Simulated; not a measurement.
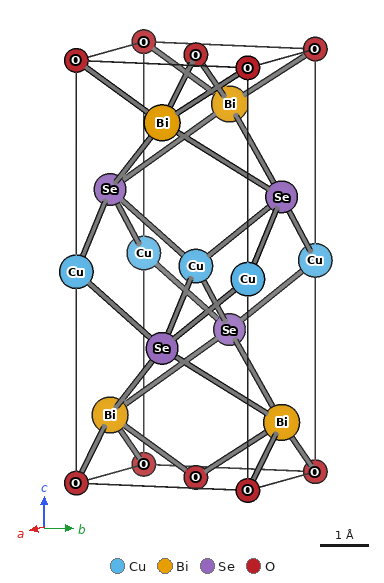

Ball-and-stick model, viewed slightly off an axis. The lines enclose the conventional unit cell; boundary atoms appear with their images. Cell: a = 3.92 Å, b = 3.92 Å, c = 9.04 Å, α = 90.00°, β = 90.00°, γ = 90.00°.

It derives from a structure listed in the Materials Project. Earlier steps of the study may have refined or changed the cell and positions. It was run through an electronic-structure code as a DFT input.

### Describe the arrangement of the atoms.

Formula: CuBiSeO. Space group: P4/nmm (No. 129). Lattice: primitive tetragonal. Cell content 2 Cu, 2 Bi, 2 Se, 2 O; Z = 2. Cu is linked to four Se in a distorted tetrahedral arrangement at about 2.5 Å. Each Bi atom is coordinated by four Se and four O (about 3.3 Å to Se, 2.3 Å to O). Se is linked to four Cu and four Bi (about 2.5 Å to Cu, 3.3 Å to Bi). Each O has four Bi in a tetrahedral arrangement at about 2.3 Å. Some metal-metal contacts may not be counted. The bonds build a three-dimensional framework.

Electronic-structure method: DFT r2SCAN, scalar-relativistic, plane waves, PAW. Parameters: 500 eV cutoff, 10×10×4 k-points, Gaussian smearing of 0.02 eV, no spin polarisation.

### Is it conducting or gapped at this level?

A semiconductor at this level, with a gap of 0.56 eV, indirect.

### How charged are the atoms, by the Bader scheme?

Cu +0.38 e; Bi +1.77 e; Se -0.91 e; O -1.24 e.

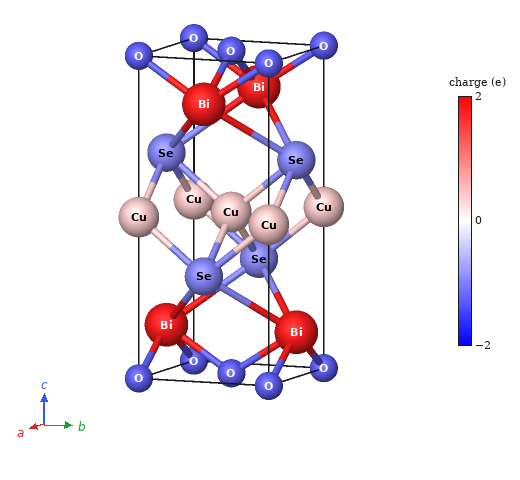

The atoms coloured by those charges. The run's cell of 8 atoms is drawn.

### Does the calculation find this structure at rest?

Yes. All forces vanish to within 0.01 eV/Å. The pressure is 0.0 GPa, close to zero.

The r2SCAN single point behind this (8 atoms in its input) needed 2.2 min (wall time) on 2 threads of Intel Xeon 6975P-C (Granite Rapids), with a peak memory of 1.5 GiB. Command: `dft run input.yaml --threads 2 --pin off --max-ram 5120MiB --backend cpu --events-out ev --progress --plain --runs-dir out`. The host was shared, so the time is rough. The program was a development build.
